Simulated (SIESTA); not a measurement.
## Energy of YN along an even scaling of the cell

System: YN (Fm-3m, 2 atoms in the cell).
Method: Kohn-Sham DFT of a periodic cell, PBE, PseudoDojo 0.4 standard, converted to PSML, no spin polarisation (SIESTA 5.4.2).

The 7 runs differ only in the geometry, by an even scaling of the cell at fixed fractional positions. The structure derives from an entry of the Crystallography Open Database.

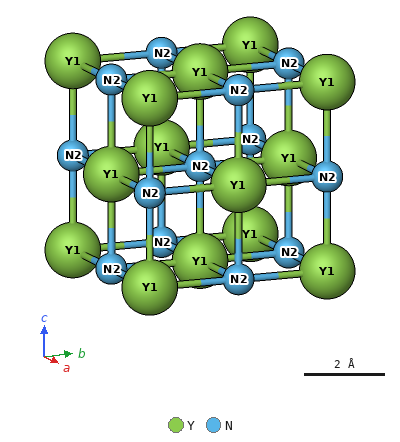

Figure 1. The structure of run 4 (ball-and-stick view of the cell 4 times as large as that of the calculation, set on its symmetry axes, seen slightly off an axis; atoms are numbered from 1 in the order of the input). An atom can appear more than once, as a periodic image.

**Input of run 4**
```
SystemName                      YN
SystemLabel                     YN
NumberOfSpecies                 2
NumberOfAtoms                   2
%block ChemicalSpeciesLabel
  1  39 Y
  2   7 N
%endblock ChemicalSpeciesLabel

UseStructFile                   true

%block kgrid.MonkhorstPack
    9   0   0  0.0
    0   9   0  0.0
    0   0   9  0.0
%endblock kgrid.MonkhorstPack
XC.Functional                   GGA
XC.Authors                      PBE
PAO.BasisSize                   DZP
PAO.EnergyShift                 0.003 Ry
Mesh.Cutoff                     800 Ry
OccupationFunction              FD
ElectronicTemperature           0.05 eV
MaxSCFIterations                120
SCF.MustConverge                false
SCF.Mixer.Method                Pulay
SCF.Mixer.Weight                0.25
SCF.Mixer.History               8
SCF.DM.Tolerance                5.0e-05
SCF.H.Tolerance                 1.0e-03 eV
WriteForces                     true
Charge.Mulliken                 end
%block PAO.Basis
  Y 5
  n=4 0 2
    3.677 0.000
  n=5 0 2
    9.467 0.000
  n=4 1 2
    4.308 0.000
  n=5 1 1
    9.467
  n=4 2 2
    8.361 0.000
%endblock PAO.Basis
```

**File YN.STRUCT_IN of run 4**
```
   0.0000000000     2.4385000000     2.4385000000
   2.4385000000     0.0000000000     2.4385000000
   2.4385000000     2.4385000000     0.0000000000
2
1  39    0.0000000000     0.0000000000     0.0000000000
2   7    0.5000000000     0.5000000000     0.5000000000
```

Command:
```bash
siesta < YN.fdf > YN.out 2>&1
```

Run 5 differs from it as follows:
```diff
-   0.0000000000     2.4385000000     2.4385000000
-   2.4385000000     0.0000000000     2.4385000000
-   2.4385000000     2.4385000000     0.0000000000
+   0.0000000000     2.4546494773     2.4546494773
+   2.4546494773     0.0000000000     2.4546494773
+   2.4546494773     2.4546494773     0.0000000000
```

**Results, with one run withheld**

| run | volume per atom (Å³) | free energy per atom, from the lowest run given (meV) | pressure (GPa) | gap on the mesh (eV) |
| --- | --- | --- | --- | --- |
| 1 | 13.630 | 61.65 | 16.93 | 0.00 |
| 2 | 13.920 | 35.25 | 12.35 | 0.00 |
| 3 | 14.210 | 16.55 | 8.41 | 0.08 |
| 4 | 14.500 | 4.87 | 4.58 | 0.12 |
| 5 | 14.790 | ? | ? | ? |
| 6 | 15.080 | 0.00 | −1.74 | 0.19 |
| 7 | 15.370 | 5.64 | −4.41 | 0.22 |

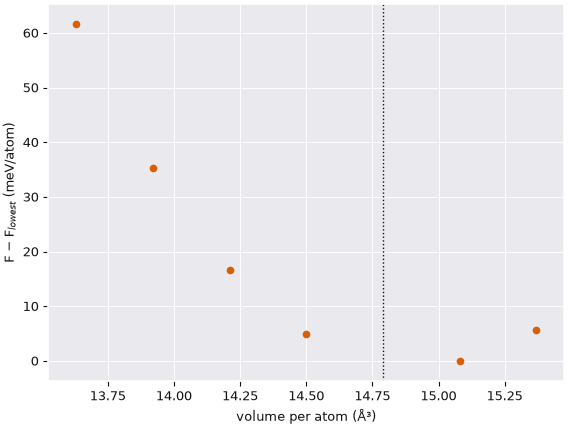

Figure 2. Free energy per atom of the runs given; the dotted line marks run 5.

Fit the runs given and predict run 5.

A cubic polynomial in V^(−2/3) (the Birch–Murnaghan form), fitted to the 6 runs given, misses them by at most 0.01 meV per atom. With x = V^(−2/3) − 0.16871 Å⁻², it reads F = 7.0671 + 4393 x + 6.0315e+05 x² + 13163 x³ (meV per atom). At run 5 it gives −0.45 meV per atom, and the run itself gives −0.45. The slope of the fit gives a pressure −dF/dV of 1.30 GPa there, and the run prints 1.33 GPa. The fit has its minimum at 14.911 Å³ per atom, where V d²F/dV² gives 157 GPa: the bulk modulus at this level, since symmetry fixes the shape and the positions. The gap on the mesh lies between 0.00 eV (run 1) and 0.22 eV (run 7); run 5 has 0.15 eV. These are gaps of this functional on this mesh, which can miss the band edges; they aren't the measured gap.

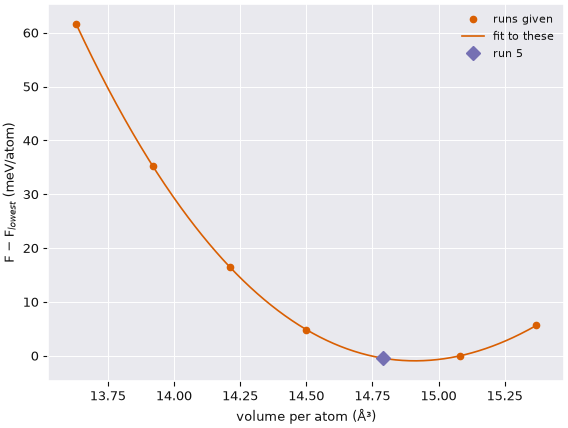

Figure 3. The fit and the withheld run.

**Some lines of the output (run 5)**
```
[...]
outcell: Cell volume (Ang**3)        :     29.5800
stepf: Fermi-Dirac step function
siesta: Etot    =     -1390.242280
siesta: FreeEng =     -1390.242280
        iscf     Eharris(eV)        E_KS(eV)     FreeEng(eV)     dDmax    Ef(eV) dHmax(eV)
siesta: E_KS(eV) =            -1395.5321
siesta: E_KS - E_eggbox =     -1395.5321
siesta: Etot    =     -1395.532148
siesta: FreeEng =     -1395.532727
siesta:         Fermi =      -7.987149
siesta: Cell volume =         29.580019 Ang**3
    Orbital volume contribution        =           2.660345 eV
```

Notes: Points of doubt noted for this run: mulliken charges mean little with such far-reaching orbitals. With a small basis of atomic orbitals these values can differ much from converged plane-wave results.

Time and hardware: 7 timed runs behind this (PBE single point; inputs of 2 atoms) needed 72 to 79 s of wall time each (median 75 s), on one thread of Arm Neoverse V1. Launch command of the longest: `siesta YN.fdf > YN.out 2>&1`. The hosts were shared, so the times are rough.
